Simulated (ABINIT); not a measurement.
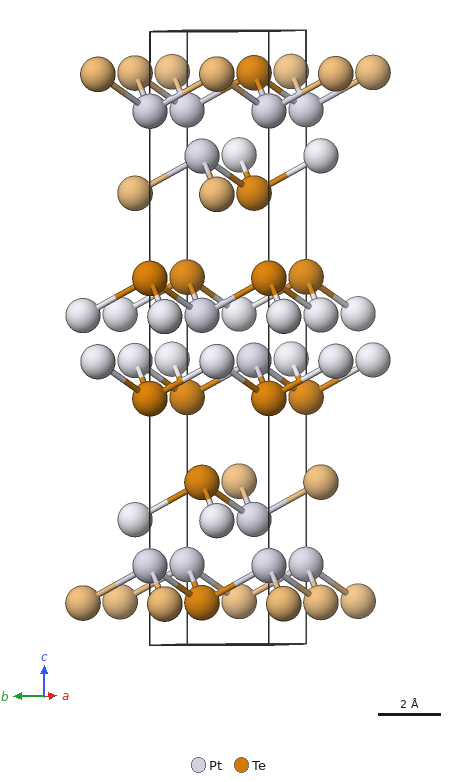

**Figure 1.** The structure as given in the input (ball-and-stick view of the cell 3 times as large as that of the calculation, set on its symmetry axes, seen at an oblique angle; neighbours outside the cell are drawn fainter).

## Run report: PtTe, single-point calculation

PtTe (R-3m, 4 atoms in the cell), computed with Kohn-Sham DFT of a periodic cell, PBE, JTH PAW PBE v2.0, no spin polarisation (ABINIT 10.8.3).

The structure derives from an entry of the Crystallography Open Database.

Input file
```
# Pseudopotentials
pp_dirpath "./"
pseudos "Pt.GGA_PBE-JTH.xml, Te.GGA_PBE-JTH.xml"

# Structure
acell 3*1.0
rprim
     3.7446172764     2.1619557926    12.5875289819
    -3.7446172764     2.1619557926    12.5875289819
     0.0000000000    -4.3239115851    12.5875289819
ntypat 2
znucl 78 52
natom 4
typat 1 1 2 2
xred
     0.1296666667     0.1296666667     0.1296666667
     0.8703333333     0.8703333333     0.8703333333
     0.4020000000     0.4020000000     0.4020000000
     0.5980000000     0.5980000000     0.5980000000

# Plane-wave basis
ecut 435.382180 eV
pawecutdg 32.0

# k points
kptopt 1
ngkpt 5 5 5
nshiftk 1
shiftk 0.0 0.0 0.0

# Exchange and correlation
ixc 11

# Bands and occupations
nband 20
occopt 3
tsmear 0.00183747

# SCF cycle
nstep 100
tolvrs 1.0e-9

# Output
iomode 3
prtwf 0
prteig 0
prtebands 0
prtden 1
prtvha 1
prtvclmb 1
prtpot 1
```

Machine: 1 thread of Arm Neoverse V1, 24 GiB of memory available, shared host.

Command:
```bash
abinit run.abi > log 2>&1
```

What the program printed
```
.Version 10.8.3 of ABINIT
 Symmetries : space group R-3 m (#166); Bravais hR (rhombohedral)
================================================================================
 Values of the parameters that define the memory need of the present run
     intxc =       0    ionmov =       0      iscf =      17    lmnmax =      18
     lnmax =       6     mgfft =      48  mpssoang =       3    mqgrid =    3001
     natom =       4  nloc_mem =       2    nspden =       1   nspinor =       1
    nsppol =       1      nsym =      12    n1xccc =       1    ntypat =       2
    occopt =       3   xclevel =       2
       mpw =        1882          nfft =      110592          nkpt =          19
 PAW method is used; the additional fine FFT grid is defined by:
   mgfftf=        72    nfftf =    373248
================================================================================
================================================================================

--------------------------------------------------------------------------------
------------- Echo of variables that govern the present computation ------------
--------------------------------------------------------------------------------
 -outvars: echo values of preprocessed input variables --------
            acell      1.0000000000E+00  1.0000000000E+00  1.0000000000E+00 Bohr
              amu      1.95080000E+02  1.27600000E+02
             ecut      1.60000000E+01 Hartree
              ixc          11
         kptrlatt        5    0    0      0    5    0      0    0    5
          kptrlen      3.74461728E+01
            natom           4
            nband          20
            ngfft          48      48      48
          ngfftdg          72      72      72
             nkpt          19
            nstep         100
             nsym          12
           ntypat           2
           occopt           3
        pawecutdg      3.20000000E+01 Hartree
         pawxcdev           0
        prtebands           0
           prteig           0
           prtpot           1
         prtvclmb           1
           prtvha           1
            prtwf           0
            rprim      3.7446172764E+00  2.1619557926E+00  1.2587528982E+01
                      -3.7446172764E+00  2.1619557926E+00  1.2587528982E+01
                       0.0000000000E+00 -4.3239115851E+00  1.2587528982E+01
          spgroup         166
           tolvrs      1.00000000E-09
           tsmear      1.83747000E-03 Hartree
            typat      1  1  2  2
           useylm           1
           xangst     -4.3939722951E-17  6.8616144570E-12  2.5911420222E+00
                      -5.1687913354E-17  4.6055842671E-11  1.7391958401E+01
                      -5.5411252242E-17  2.1272839618E-11  8.0332063700E+00
                       4.0407396607E-17  3.1644857270E-11  1.1949894053E+01
            xcart     -8.3034042426E-17  1.2966572105E-11  4.8965487752E+00
                      -9.7676000260E-17  8.7032929147E-11  3.2866038170E+01
                      -1.0471209103E-16  4.0199840798E-11  1.5180559952E+01
                       7.6358913048E-17  5.9800113534E-11  2.2582026994E+01
             xred      1.2966666670E-01  1.2966666670E-01  1.2966666670E-01
                       8.7033333330E-01  8.7033333330E-01  8.7033333330E-01
                       4.0200000000E-01  4.0200000000E-01  4.0200000000E-01
                       5.9800000000E-01  5.9800000000E-01  5.9800000000E-01
            znucl       78.00000   52.00000

================================================================================

 chkinp: Checking input parameters for consistency.

================================================================================
== DATASET  1 ==================================================================

--- !DatasetInfo
iteration_state: {dtset: 1, }
dimensions: {natom: 4, nkpt: 19, mband: 20, nsppol: 1, nspinor: 1, nspden: 1, mpw: 1882, }
cutoff_energies: {ecut:  16.0, pawecutdg:  32.0, }
electrons: {nelect:   3.20000000E+01, charge:   0.00000000E+00, occopt:   3.00000000E+00, tsmear:   1.83747000E-03, }
meta: {optdriver: 0, ionmov: 0, optcell: 0, iscf: 17, paral_kgb: 0, }
...

 Exchange-correlation functional for the present dataset will be:
  GGA: Perdew-Burke-Ernzerhof functional - ixc=11
  J.P.Perdew, K.Burke, M.Ernzerhof, PRL 77, 3865 (1996)

 Real(R)+Recip(G) space primitive vectors, cartesian coordinates (Bohr,Bohr^-1):
 R(1)=  3.7446173  2.1619558 12.5875290  G(1)=  0.1335250  0.0770907  0.0264812
 R(2)= -3.7446173  2.1619558 12.5875290  G(2)= -0.1335250  0.0770907  0.0264812
 R(3)=  0.0000000 -4.3239116 12.5875290  G(3)=  0.0000000 -0.1541814  0.0264812
 Unit cell volume ucvol=  6.1142892E+02 bohr^3
 Angles (23,13,12)=  3.26815580E+01  3.26815580E+01  3.26815580E+01 degrees

 Coarse grid specifications (used for wave-functions):

 getcut: wavevector=  0.0000  0.0000  0.0000  ngfft=  48  48  48
         ecut(hartree)=     16.000   => boxcut(ratio)=   2.00321

 Fine grid specifications (used for densities):

 getcut: wavevector=  0.0000  0.0000  0.0000  ngfft=  72  72  72
         ecut(hartree)=     32.000   => boxcut(ratio)=   2.12473

--- Pseudopotential description ------------------------------------------------
- pspini: atom type   1  psp file is ./Pt.GGA_PBE-JTH.xml
 Pseudopotential format is: paw10
 basis_size (lnmax)=  6 (lmn_size= 18), orbitals=   0   0   1   1   2   2
 Spheres core radius: rc_sph= 2.51621648
 Shapefunction is SIN type: shapef(r)=[sin(pi*r/rshp)/(pi*r/rshp)]**2
 Radius for shape functions =  2.25451594
 Compensation charge density is not taken into account in XC energy/potential

- pspini: atom type   2  psp file is ./Te.GGA_PBE-JTH.xml
 Pseudopotential format is: paw10
 basis_size (lnmax)=  4 (lmn_size=  8), orbitals=   0   0   1   1
 Spheres core radius: rc_sph= 2.31107438
 Shapefunction is SIN type: shapef(r)=[sin(pi*r/rshp)/(pi*r/rshp)]**2
 Radius for shape functions =  2.10488624
 Compensation charge density is not taken into account in XC energy/potential

   9.09165801E+03                                ecore*ucvol(ha*bohr**3)
--------------------------------------------------------------------------------

================================================================================

--- !BeginCycle
iteration_state: {dtset: 1, }
solver: {iscf: 17, nstep: 100, nline: 4, wfoptalg: 10, }
tolerances: {tolvrs: 1.00E-09, }
...

     iter   Etot(hartree)      deltaE(h)  residm     nres2
 ETOT  1  -70.593687537130    -7.059E+01 8.576E-02 4.146E+01
 ETOT  2  -70.805506723440    -2.118E-01 9.942E-03 3.236E+01
 ETOT  3  -70.712908869304     9.260E-02 2.993E-03 3.203E+00
 ETOT  4  -70.725584168834    -1.268E-02 1.741E-03 5.373E-01
 ETOT  5  -70.725976670355    -3.925E-04 5.824E-04 8.840E-02
 ETOT  6  -70.726018237532    -4.157E-05 2.360E-04 3.751E-02
 ETOT  7  -70.725977324633     4.091E-05 2.192E-04 1.143E-02
 ETOT  8  -70.725974370694     2.954E-06 9.435E-05 6.141E-04
 ETOT  9  -70.725975238808    -8.681E-07 1.108E-04 1.777E-04
 ETOT 10  -70.725975678998    -4.402E-07 4.773E-05 1.152E-04
 ETOT 11  -70.725975714968    -3.597E-08 5.463E-05 8.186E-05
 ETOT 12  -70.725975626585     8.838E-08 2.378E-05 1.718E-06
 ETOT 13  -70.725975645183    -1.860E-08 2.723E-05 1.594E-06
 ETOT 14  -70.725975642867     2.316E-09 1.192E-05 8.381E-07
 ETOT 15  -70.725975643690    -8.232E-10 1.371E-05 1.736E-07
 ETOT 16  -70.725975643597     9.321E-11 6.042E-06 4.675E-08
 ETOT 17  -70.725975643566     3.078E-11 6.977E-06 3.102E-09
 ETOT 18  -70.725975643573    -6.509E-12 3.089E-06 1.351E-09
 ETOT 19  -70.725975643573    -7.674E-13 3.579E-06 2.173E-10

 At SCF step   19       nres2   =  2.17E-10 < tolvrs=  1.00E-09 =>converged.

 Cartesian components of stress tensor (hartree/bohr^3)
  sigma(1 1)= -2.36840043E-04  sigma(3 2)= -6.37702603E-14
  sigma(2 2)= -2.36840044E-04  sigma(3 1)=  0.00000000E+00
  sigma(3 3)= -1.88682402E-04  sigma(2 1)=  0.00000000E+00

--- !ResultsGS
iteration_state: {dtset: 1, }
comment   : Summary of ground state results
lattice_vectors:
- [  3.7446173,   2.1619558,  12.5875290, ]
- [ -3.7446173,   2.1619558,  12.5875290, ]
- [  0.0000000,  -4.3239116,  12.5875290, ]
lattice_lengths: [  13.30947,   13.30947,   13.30947, ]
lattice_angles: [ 32.682,  32.682,  32.682, ] # degrees, (23, 13, 12)
lattice_volume:   6.1142892E+02
convergence: {deltae: -7.674E-13, res2:  2.173E-10, residm:  3.579E-06, diffor: null, }
etotal    :  -7.07259756E+01
entropy   :   0.00000000E+00
fermie    :  -7.00443515E-02
cartesian_stress_tensor: # hartree/bohr^3
- [ -2.36840043E-04,   0.00000000E+00,   0.00000000E+00, ]
- [  0.00000000E+00,  -2.36840044E-04,  -6.37702603E-14, ]
- [  0.00000000E+00,  -6.37702603E-14,  -1.88682402E-04, ]
pressure_GPa:   6.4958E+00
xred      :
- [  1.2967E-01,   1.2967E-01,   1.2967E-01, Pt]
- [  8.7033E-01,   8.7033E-01,   8.7033E-01, Pt]
- [  4.0200E-01,   4.0200E-01,   4.0200E-01, Te]
- [  5.9800E-01,   5.9800E-01,   5.9800E-01, Te]
cartesian_forces: # hartree/bohr
- [  1.51381641E-18,  -1.76124903E-19,   7.48299795E-03, ]
- [ -6.46454676E-19,   1.76124903E-19,  -7.48299795E-03, ]
- [ -8.61385373E-19,  -1.03647012E-18,  -1.03753095E-02, ]
- [ -5.97636536E-21,   1.03647012E-18,   1.03753095E-02, ]
force_length_stats: {min:   7.48299795E-03, max:   1.03753095E-02, mean:   8.92915372E-03, }
...

 Integrated electronic density in atomic spheres:
 ------------------------------------------------
 Atom  Sphere_radius  Integrated_density
    1        2.51622          8.70497380
    2        2.51622          8.70497380
    3        2.31107          3.10167304
    4        2.31107          3.10167304

================================================================================

 ----iterations are completed or convergence reached----

 Mean square residual over all n,k,spin=   11.830E-09; max=  35.787E-07
 reduced coordinates (array xred) for    4 atoms
       0.129666666700      0.129666666700      0.129666666700
       0.870333333300      0.870333333300      0.870333333300
       0.402000000000      0.402000000000      0.402000000000
       0.598000000000      0.598000000000      0.598000000000
 rms dE/dt=  1.1386E-01; max dE/dt=  1.3060E-01; dE/dt below (all hartree)
    1      -0.094192453543     -0.094192453543     -0.094192453543
    2       0.094192453543      0.094192453543      0.094192453543
    3       0.130599509015      0.130599509015      0.130599509015
    4      -0.130599509015     -0.130599509015     -0.130599509015

 cartesian coordinates (angstrom) at end:
    1     -0.00000000000000     0.00000000000686     2.59114202216242
    2     -0.00000000000000     0.00000000004606    17.39195840068838
    3     -0.00000000000000     0.00000000002127     8.03320636998602
    4      0.00000000000000     0.00000000003164    11.94989405286478

 cartesian forces (hartree/bohr) at end:
    1      0.00000000000000    -0.00000000000000     0.00748299794805
    2     -0.00000000000000     0.00000000000000    -0.00748299794805
    3     -0.00000000000000    -0.00000000000000    -0.01037530949903
    4     -0.00000000000000     0.00000000000000     0.01037530949903
 frms,max,avg= 5.2224245E-03 1.0375309E-02   0.000E+00  0.000E+00  0.000E+00 h/b

 cartesian forces (eV/Angstrom) at end:
    1      0.00000000000000    -0.00000000000000     0.38479122567091
    2     -0.00000000000000     0.00000000000000    -0.38479122567091
    3     -0.00000000000000    -0.00000000000000    -0.53351986550851
    4     -0.00000000000000     0.00000000000000     0.53351986550851
 frms,max,avg= 2.6854786E-01 5.3351987E-01   0.000E+00  0.000E+00  0.000E+00 e/A
 length scales=  1.000000000000  1.000000000000  1.000000000000 bohr
              =  0.529177210544  0.529177210544  0.529177210544 angstroms
 Fermi (or HOMO) energy (hartree) =  -0.07004   Average Vxc (hartree)=  -0.38907
 Eigenvalues (hartree) for nkpt=  19  k points:
 kpt#   1, nband= 20, wtk=  0.00800, kpt=  0.0000  0.0000  0.0000 (reduced coord)
  -0.56278   -0.50656   -0.32126   -0.27355   -0.27355   -0.24909   -0.24909   -0.23188
  -0.18365   -0.18365   -0.14440   -0.14440   -0.13486   -0.04645   -0.04645   -0.04016
  -0.02348    0.03330    0.03330    0.10050
      occupation numbers for kpt#   1
   2.00000    2.00000    2.00000    2.00000    2.00000    2.00000    2.00000    2.00000
   2.00000    2.00000    2.00000    2.00000    2.00000    0.00001    0.00001    0.00000
   0.00000    0.00000    0.00000    0.00000
 prteigrs : prtvol=0 or 1, do not print more k-points.

--- !EnergyTerms
iteration_state     : {dtset: 1, }
comment             : Components of total free energy in Hartree
kinetic             :  2.05847396691585E+01
hartree             :  1.70099214247558E+01
xc                  : -1.38898207493095E+01
Ewald energy        : -6.33019979318434E+01
psp_core            :  1.48695255403230E+01
local_psp           : -4.90687862000683E+01
PAW spherical_terms :  3.07098058508494E+00
internal            : -7.07254376618989E+01
'-kT*entropy'       : -5.28038292324046E-04
total_energy        : -7.07259657001912E+01
total_energy_eV     : -1.92455157028791E+03
...

--- !EnergyTermsDC
iteration_state     : {dtset: 1, }
comment             : '"Double-counting" decomposition of free energy'
band_energy         : -7.59031667409187E+00
Ewald energy        : -6.33019979318434E+01
psp_core            :  1.48695255403230E+01
xc_dc               : -1.81868959442946E+01
PAW spherical_terms :  3.48423740462578E+00
internal            : -7.07254476052811E+01
'-kT*entropy'       : -5.28038292324046E-04
total_energy_dc     : -7.07259756435734E+01
total_energy_dc_eV  : -1.92455184086112E+03
...

--- !EnergyTermsWithPAWCore
iteration_state     : {dtset: 1, }
comment             : 'Components of total free energy, including PAW core contributions'
Total energy        : -5.04167128028902E+04
Total energy DC     : -5.04167128128336E+04
Total energy (eV)   : -1.37190864533214E+06
Total energy DC (eV): -1.37190864560271E+06
...

 Cartesian components of stress tensor (hartree/bohr^3)
  sigma(1 1)= -2.36840043E-04  sigma(3 2)= -6.37702603E-14
  sigma(2 2)= -2.36840044E-04  sigma(3 1)=  0.00000000E+00
  sigma(3 3)= -1.88682402E-04  sigma(2 1)=  0.00000000E+00

-Cartesian components of stress tensor (GPa)         [Pressure=  6.4958E+00 GPa]
- sigma(1 1)= -6.96807464E+00  sigma(3 2)= -1.87618583E-09
- sigma(2 2)= -6.96807466E+00  sigma(3 1)=  0.00000000E+00
- sigma(3 3)= -5.55122793E+00  sigma(2 1)=  0.00000000E+00

== END DATASET(S) ==============================================================
================================================================================

 -outvars: echo values of variables after computation  --------
            acell      1.0000000000E+00  1.0000000000E+00  1.0000000000E+00 Bohr
           etotal     -7.0725975644E+01
            fcart      1.5138164143E-18 -1.7612490336E-19  7.4829979481E-03
                      -6.4645467634E-19  1.7612490336E-19 -7.4829979481E-03
                      -8.6138537263E-19 -1.0364701150E-18 -1.0375309499E-02
                      -5.9763653623E-21  1.0364701150E-18  1.0375309499E-02
            rprim      3.7446172764E+00  2.1619557926E+00  1.2587528982E+01
                      -3.7446172764E+00  2.1619557926E+00  1.2587528982E+01
                       0.0000000000E+00 -4.3239115851E+00  1.2587528982E+01
           strten     -2.3684004311E-04 -2.3684004367E-04 -1.8868240211E-04
                      -6.3770260300E-14  0.0000000000E+00  0.0000000000E+00
           xangst     -4.3939722951E-17  6.8616144570E-12  2.5911420222E+00
                      -5.1687913354E-17  4.6055842671E-11  1.7391958401E+01
                      -5.5411252242E-17  2.1272839618E-11  8.0332063700E+00
                       4.0407396607E-17  3.1644857270E-11  1.1949894053E+01
             xred      1.2966666670E-01  1.2966666670E-01  1.2966666670E-01
                       8.7033333330E-01  8.7033333330E-01  8.7033333330E-01
                       4.0200000000E-01  4.0200000000E-01  4.0200000000E-01
                       5.9800000000E-01  5.9800000000E-01  5.9800000000E-01
 Calculation completed.
```

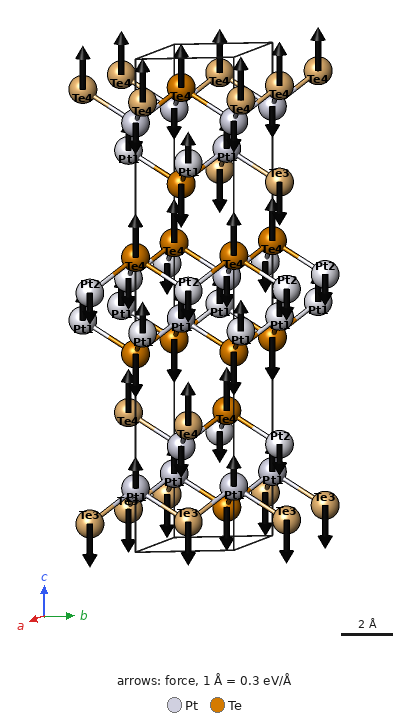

**Figure 2.** Forces on the atoms as black arrows (ball-and-stick view of the cell 3 times as large as that of the calculation, set on its symmetry axes, seen slightly off an axis; neighbours outside the cell are drawn fainter; atoms are numbered from 1 in the order of the input). The largest act on Te3, Te4 (0.53 eV/Å); Pt1, Pt2 (0.38 eV/Å). The geometry is not a stationary point of this energy.

Results in brief

```tsv
quantity	value
outcome	converged
space group (tolerance 0.01 Å)	R-3m (166)
electrons treated	32
free energy	−1924.5518 eV
Fermi energy	−1.906 eV
gap on the k-point mesh	none (metallic)
pressure	6.50 GPa
largest force (length of the vector)	0.534 eV/Å
wall time	89 s
peak memory	0.27 GiB
```

Remarks

Spin–orbit coupling is left out, which matters for Pt. The cell is under a pressure of 6.5 GPa at this level, so it is not at its volume of zero pressure.
